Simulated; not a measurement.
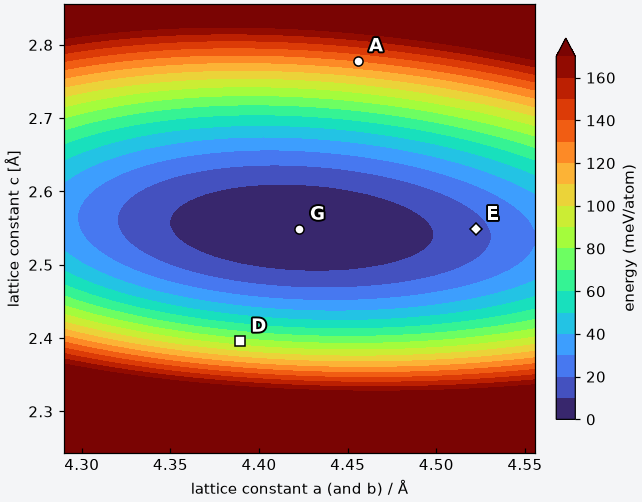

BN (P4_2/mnm, No. 136; 8 atoms in the cell). 
- The energy is mapped over the lattice constants a and c of the conventional cell.
- The first coordinate is: lattice constant a (and b); the second: lattice constant c.
- Nothing is relaxed (fractional coordinates fixed).
- The grid has 9 × 9 points.
- All energies are given in meV/atom relative to the lowest grid point.
- Computed with DFT PBE, scalar-relativistic, plane waves, PAW. Settings: cutoff 520 eV, k-mesh 6×6×10 in the order of the run's cell vectors, gaussian smearing 0.05 eV, no spin polarisation.

The picture shows filled contours, one colour for all values above the top of the scale, lettered points. Between grid points the surface is interpolated.

What kind of point is each of A, D, G: minimum, saddle, maximum or slope?

Answer. A: on a slope; D: on a slope; G: minimum. (In these two coordinates alone; a stationary point may lie a little off the grid point.)

Rank the lettered points by energy, lowest first.

Answer. G (0 meV/atom), E (17 meV/atom), D (83 meV/atom), A (131 meV/atom).

PAW datasets: the set soft_1.

Run time: the run behind this (8 atoms in its input) needed 8.9 min (wall time) on 2 threads of Arm Neoverse N1. Command: `dft run input.yaml --threads 2 --pin off --max-ram 4096MiB --backend cpu --events-out ev --progress --plain --runs-dir out`. The host was shared with other jobs. The program was a development build.
